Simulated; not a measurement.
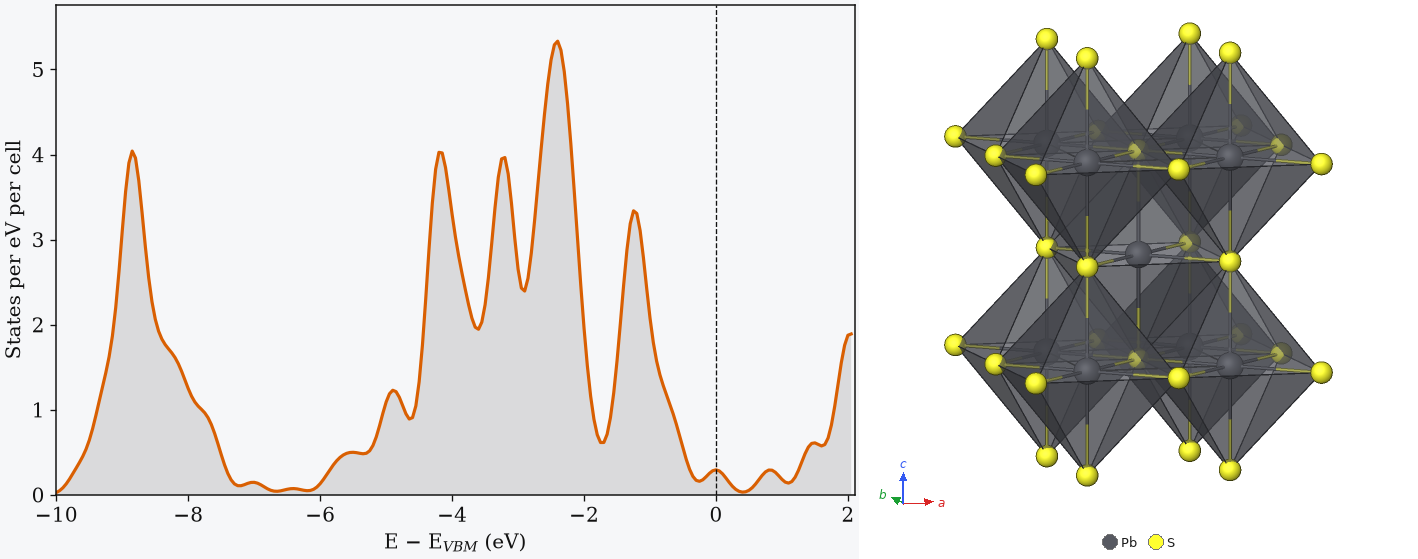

Density of states, beside the structure. Energies are counted from the top of the valence band. The curve is built from the levels of the k mesh with Gaussians 0.4 eV wide, which also blur the band edges.

This input was run:

```
crystal:
  lattice:
    - [5.9555789856, 0.0, 0.0]
    - [0.0, 2.9685400393, 2.968540063]
    - [0.0, -2.9685400393, 2.968540063]
  atoms:
    - { symbol: Pb, position: [0.7498944079, 0.2605182553, 0.7605182553] }
    - { symbol: Pb, position: [0.2501055921, 0.7605182553, 0.2605182553] }
    - { symbol: S, position: [0.7496622065, 0.7604817447, 0.2604817447] }
    - { symbol: S, position: [0.2503377935, 0.2604817447, 0.7604817447] }
kpoints:
  mp_grid: { grid: [4, 4, 4] }
  band_path:
    path:
      - [0.0, 0.0, 0.0]
      - [0.0, 0.0, 0.5]
      - [0.0, 0.5, 0.500000004]
      - [0.5, 0.0, 0.0]
      - [0.5, 0.0, 0.5]
      - [0.5, 0.5, 0.500000004]
    npoints: 1
hamiltonian:
  xc: hse06
scf:
  occupations: { method: fixed }
  n_extra_bands: 5
output:
  forces: true
  stress: true
  eigenvalues: true
  write_density: true
  write_potential: true
  elf: true
  volumetric_format: npy
```

Launched with:
```bash
dft run input.yaml --threads 2 --pin off --max-ram 2211MiB --backend cpu --events-out ev --progress --plain --runs-dir out
```

**Metal or insulator, going by the density of states?**

There is a gap; over the k points computed it is 0.82 eV (direct among those points).

**Where is the tallest peak of the filled states in the window?**

Within the window shown, the tallest peak of the filled states lies 2.4 eV under the valence-band top, at about 5.3 states per eV and cell.

Spin-orbit coupling is left out, which matters for Pb.

The HSE06 single point behind this (4 atoms in its input) took 82 s of wall time on 2 threads of Arm Neoverse V2. The host was shared, so the time is rough. The program was a development build.
